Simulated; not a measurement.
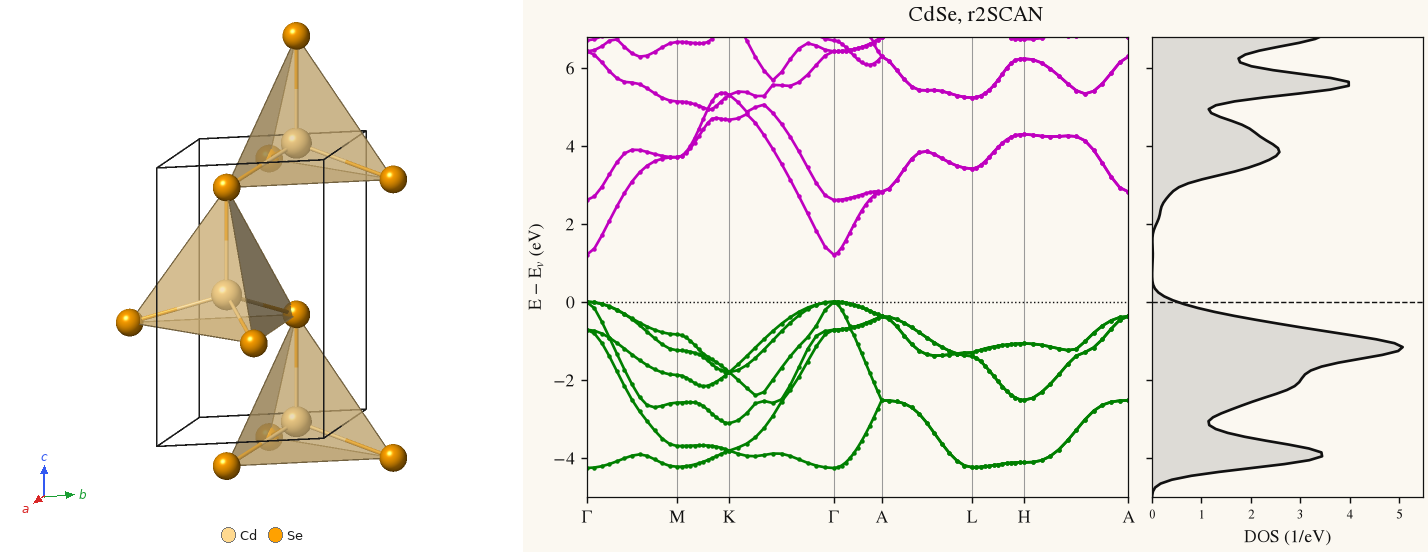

Band structure and density of states, beside the structure. Energies are counted from the top of the valence band. The path runs straight from each named point to the next. The DOS curve is built from the levels of the k mesh with Gaussians 0.55 eV wide, which also blur the band edges; ripples of that width can come from the mesh.

System: wurtzite CdSe, space group P6_3mc, 4 atoms in the cell.

```xyz
4
Lattice="4.3000 0.0000 0.0000 -2.1500 3.7239 0.0000 0.0000 0.0000 7.0200" Properties=species:S:1:pos:R:3 pbc="T T T"
Cd    2.1500    1.2413    3.5100
Cd    0.0000    2.4826    0.0000
Se    2.1500    1.2413    6.2127
Se    0.0000    2.4826    2.7027
```

r2SCAN, all-electron LAPW, no spin polarisation, no spin-orbit coupling, 7×7×4 k mesh.

### What does the band structure say about the gap?

A semiconductor. The gap along this path is 1.20 eV and direct: both edges lie at Γ.

### What are the direct gaps at H, Γ and M?

The direct gaps are 5.36 eV at H, 1.20 eV at Γ and 4.54 eV at M.

### How much do the top valence band and the lowest conduction band disperse along the path?

The top valence band spans 1.8 eV and the lowest conduction band 3.6 eV.

### How many bands meet at the valence-band top?

Two bands meet at the valence-band top at Γ: it is doubly degenerate (spin aside). The next level lies only 0.01 eV lower.

Spin-orbit coupling is left out, which matters for Se. LDA, GGA and most meta-GGA functionals understate gaps.

The r2SCAN band structure behind this (4 atoms in its input) took 80 s of wall time on 2 threads of Intel Xeon at 2.5 GHz (Skylake/Cascade Lake), with a peak memory of 0.61 GiB. Command: `dft run input.yaml --threads 2 --pin off --max-ram 8192MiB --backend cpu --events-out ev --progress --plain --runs-dir out`. The host was shared with other jobs. The program was a development build.
